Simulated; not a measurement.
Nb6N5 and related structures: several calculations on one system

Part 1: Relaxation

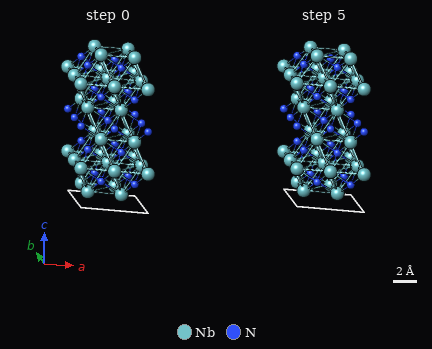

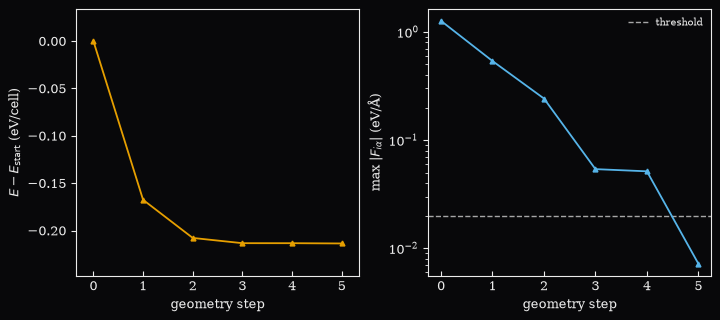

First and last geometry of a relaxation of a slab of composition Nb$_{6}$N$_{5}$ (cut from the Fm-3m phase), with the history of the run. A ball-and-stick model of the 2 × 2 repeat of the cell, outlined in the plane, without the vacuum, seen slightly off an axis.

Case: (1 1 1) slab, atoms relaxed. The slab is the (1 1 1) face of NbN.

Theory: DFT PBEsol, scalar-relativistic, plane waves, PAW.

The input:
```yaml
crystal:
  lattice:
    - [3.0974787951, 0.0, 0.0]
    - [-1.5487393975, 2.6824953242, 0.0]
    - [0.0, 0.0, 27.6454042283]
  atoms:
    - { symbol: Nb, position: [0.3333333333, 0.6666666667, 0.2712928318] }
    - { symbol: "N", position: [0.6666666667, 0.3333333333, 0.3170342655] }
    - { symbol: Nb, position: [0.0, 0.0, 0.3627756991] }
    - { symbol: "N", position: [0.3333333333, 0.6666666667, 0.4085171327] }
    - { symbol: Nb, position: [0.6666666667, 0.3333333333, 0.4542585664] }
    - { symbol: "N", position: [0.0, 0.0, 0.5] }
    - { symbol: Nb, position: [0.3333333333, 0.6666666667, 0.5457414336] }
    - { symbol: "N", position: [0.6666666667, 0.3333333333, 0.5914828673] }
    - { symbol: Nb, position: [0.0, 0.0, 0.6372243009] }
    - { symbol: "N", position: [0.3333333333, 0.6666666667, 0.6829657345] }
    - { symbol: Nb, position: [0.6666666667, 0.3333333333, 0.7287071682] }
basis:
  ecutwfc: 420
kpoints:
  mp_grid: { grid: [12, 12, 1] }
hamiltonian:
  xc: pbesol
scf:
  occupations: { method: gaussian, width: 0.1 }
output:
  forces: true
  eigenvalues: true
relax:
  adjacent_minimum: "off"
  f_tol: 0.02
  max_steps: 60
efield:
  axis: 3
  dipole_correction: true
  ramp_width: 0.04
```

Run as
```bash
dft run input.yaml --threads 1 --pin off --max-ram 2560MiB --backend cpu --events-out ev --progress --plain --runs-dir out
```

### Read the history and describe the run.

It converged. The largest moves relative to the structure's centre, 0.097 Å, are those of Nb1 and Nb11. Nb1 goes along the normal (+c). Largest moves by element: Nb 0.097 Å, N 0.062 Å. The lattice vectors keep their values. Among the contacts that change: Nb1–Nb3 3.097 → 2.984 Å, N10–Nb11 2.190 → 2.103 Å, Nb3–Nb5 3.097 → 3.129 Å, N4–Nb5 2.190 → 2.216 Å. Bond angles that change, for instance: Nb1–N2–Nb1 90.0° → 94.9°, Nb1–N2–Nb3 180.0° → 176.1°, Nb1–N2–Nb3 90.0° → 87.8°. After 5 geometry steps the energy has fallen by 0.214 eV per cell of the calculation. The largest force component goes from 1.3 to 0.0072 eV/Å.

Limits of the set-up: the cell has an odd number of electrons but was run without spin polarisation.

Part 2: Relaxation

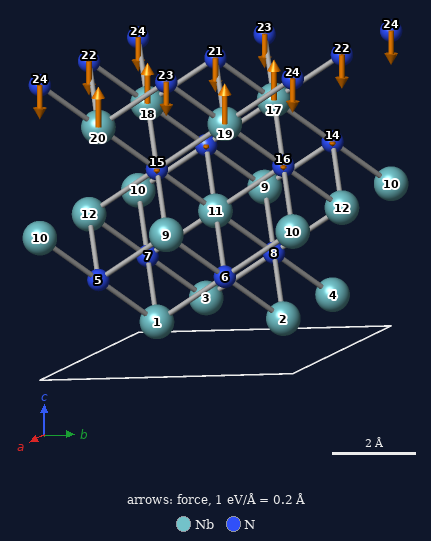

Starting geometry of a slab of composition NbN (cut from the Fm-3m phase) with the computed forces as orange arrows. Style: ball-and-stick. Shown: the cell of the calculation, outlined in the plane, without the vacuum (origin shifted), slightly off an axis.

Case: clean slab, lower planes held. The slab is the (1 1 1) face of NbN. 12 atoms are held fixed.

Level of theory: DFT PBE+D3(BJ), scalar-relativistic, plane waves, PAW. (plane-wave cutoff 420 eV; k-point mesh 4 × 4 × 1; occupations gaussian; smearing width 0.1 eV; no spin polarisation; dipole correction; atoms relaxed in a fixed cell; force threshold 0.03 eV/Å; at most 70 steps)

> Is this structure relaxed? If not, where do the atoms go?

It isn't relaxed: the largest force vector, on Nb atoms, is 5.05 eV/Å. The atoms end up moving mostly along the starting forces (cosine between the two patterns 0.94). The largest moves, 0.22 Å, are those of N atoms. Largest moves by element: N 0.22 Å, Nb 0.13 Å. The lattice vectors keep their values. Some distances before and after: N–Nb 2.192 → 2.007 Å, Nb–Nb 3.101 → 3.211 Å, N–Nb 2.192 → 2.279 Å. Among the angles between lasting bonds that change: N–Nb–N 180.0° → 168.7°, Nb–N–Nb 90.0° → 101.1°, N–Nb–N 90.0° → 101.1°. The energy falls by 3.509 eV per cell of the calculation in 4 geometry steps. The largest force component left free by the constraints goes from 5 to 0.0038 eV/Å.

Part 3: A change

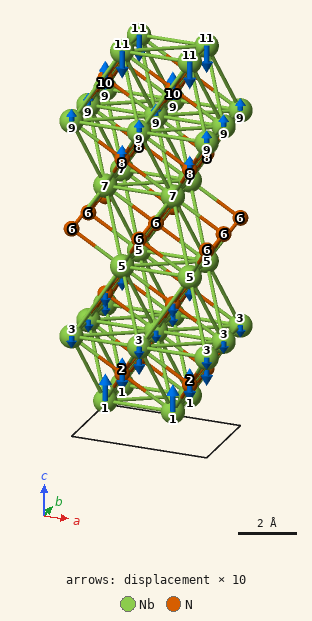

A (1 1 1) slab of NbN as cut from the relaxed bulk. The blue arrows show how the atoms are displaced, magnified 10 times. A ball-and-stick model of the 2 × 2 repeat of the cell, outlined in the plane, without the vacuum, seen slightly off an axis.

These are results of DFT PBEsol, scalar-relativistic, plane waves, PAW, not measurements. Settings: plane-wave cutoff 420 eV; occupations gaussian; smearing width 0.1 eV; no spin polarisation. The k-mesh is chosen for each cell (12×12×14, 12×12×1).

Question: What was done to the structure, and with what result?

Answer: The atoms of the slab are relaxed at the bulk's in-plane cell. The slab isn't stoichiometric; relaxing it gains 0.210 J/m². The top spacing, between the Nb and N planes, goes from 1.26 to 1.11 Å (−12.5 %), the bottom one (Nb to N) from 1.26 to 1.11 Å (−12.5 %). The work function of the top face goes from 4.93 to 4.90 eV. The cell stays as it was. The largest moves relative to the structure's centre, 0.097 Å, are those of Nb atoms. By element the largest moves are Nb 0.097 Å, N 0.062 Å. Near-neighbour distances before and after: Nb–Nb 3.097 → 2.984 to 3.129 Å, N–Nb 2.190 → 2.103 to 2.216 Å.

Wall times, where recorded: PBEsol single point (2 runs, 2 to 11 atoms), 25 to 37 s each; PBEsol relaxation (11 atoms), 4.7 min. They ran on one thread of AMD EPYC 7571 or Intel Xeon at 2.5 GHz (Skylake/Cascade Lake). The times give a sense of scale, and aren't a controlled comparison. The hosts were shared, so the times are rough. The program was a development build.
